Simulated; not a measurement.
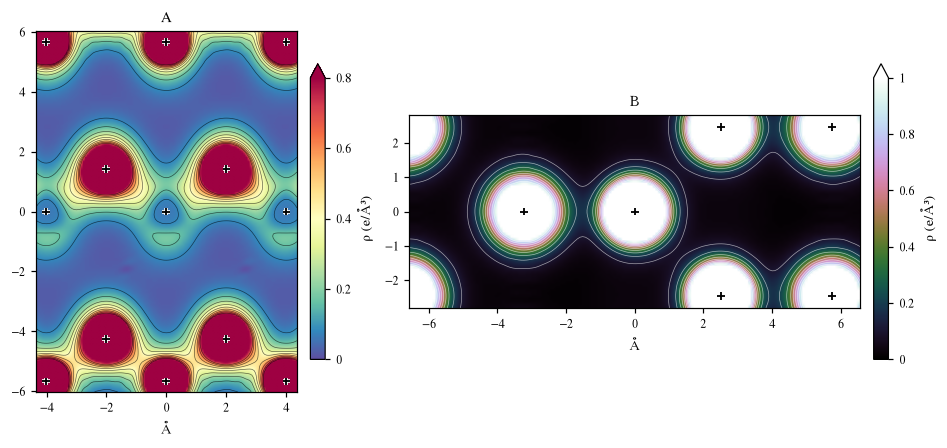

The valence electron density of 2 systems, each on a plane through atoms (crosses mark nuclei in the plane).

Level of theory: DFT LDA, scalar-relativistic, plane waves, PAW.

System 1: TlI, the (100) plane of the conventional cell. Space group Cmcm.

```
Tl I
1.0
     4.54385    0.00000    0.00000
     0.00000   12.43360    0.00000
     0.00000    0.00000    4.92086
Tl I
4 4
Direct
  0.00000 0.39877 0.25000
  0.50000 0.89877 0.25000
  0.00000 0.60123 0.75000
  0.50000 0.10123 0.75000
  0.00000 0.13893 0.25000
  0.50000 0.63893 0.25000
  0.00000 0.86107 0.75000
  0.50000 0.36107 0.75000
```

System 2: AlGaAs2, the (011) plane of the calculation cell. Space group R3m; a structure from a database of computed crystals, not necessarily the ambient phase; computed pressure about −2 GPa in this cell.

**Which map belongs to which system?**

Panel A is system 2, AlGaAs2: the plane holds Al, Ga and As. Al–As (2.45 Å): ρ is about 0.48 e/Å³ halfway. Panel B is system 1, TlI: the plane holds Tl and I. Tl–I (3.23 Å): the density is about 0.18 e/Å³ at the midpoint.

Wall time of the runs: LDA cell relaxation (4 atoms), 25 s on one thread of Arm Neoverse V2; LDA single point (12 atoms), 35 s on 2 threads of Intel Xeon 6975P-C (Granite Rapids). Each time covers all that its run computed. The hosts were shared with other jobs. The program was a development build.
